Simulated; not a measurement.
BaCu13

```
Ba Cu
1.0
     0.00000    5.76437    5.76437
     5.76437    0.00000    5.76437
     5.76437    5.76437    0.00000
Ba Cu
2 26
Direct
  0.25000 0.25000 0.25000
  0.75000 0.75000 0.75000
  0.50000 0.50000 0.50000
  0.00000 0.00000 0.00000
  0.79442 0.43549 0.56451
  0.29442 0.70558 0.06451
  0.06451 0.93549 0.29442
  0.29442 0.93549 0.70558
  0.93549 0.29442 0.06451
  0.93549 0.70558 0.29442
  0.06451 0.29442 0.70558
  0.56451 0.43549 0.20558
  0.20558 0.43549 0.79442
  0.43549 0.20558 0.56451
  0.20558 0.79442 0.56451
  0.43549 0.56451 0.79442
  0.56451 0.79442 0.43549
  0.79442 0.20558 0.43549
  0.79442 0.56451 0.20558
  0.06451 0.70558 0.93549
  0.70558 0.29442 0.93549
  0.70558 0.93549 0.06451
  0.29442 0.06451 0.93549
  0.93549 0.06451 0.70558
  0.70558 0.06451 0.29442
  0.56451 0.20558 0.79442
  0.43549 0.79442 0.20558
  0.20558 0.56451 0.43549
```

Space group Fm-3c; a cell that goes back to a database of computed crystals (as listed there, or changed since), not necessarily the ambient phase; computed without spin polarisation.

Theory: DFT PBEsol, scalar-relativistic, plane waves, PAW.

### What will maps of the valence pseudo-density and electron localisation function show?

Cu–Cu (2.65 Å): the density is about 0.25 e/Å³ at the midpoint; the ELF is about 0.25 at the midpoint; no localised pair shows between them.

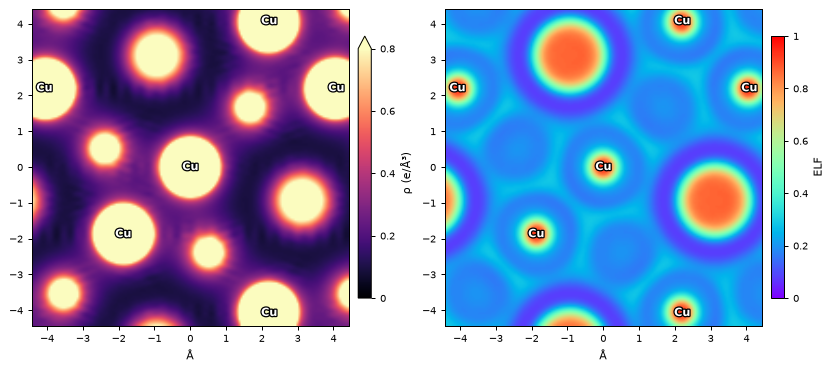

Computed valence pseudo-density and electron localisation function on the (101) plane of the calculation cell, in this order. Atoms just off the plane (Ba, 0.8 Å away and Cu, 0.7 Å away) can leave unmarked features too.

Timing: a run of the PBEsol cell relaxation behind this (28 atoms in its input) took 3.4 min (wall time) on 8 threads of Arm Neoverse V1, with a peak memory of 4.9 GiB. Launch command: `dft run input.yaml --threads 8 --pin off --max-ram 22528MiB --backend cpu --events-out ev --progress --plain --runs-dir out`. The host was shared, and the program was a development build.
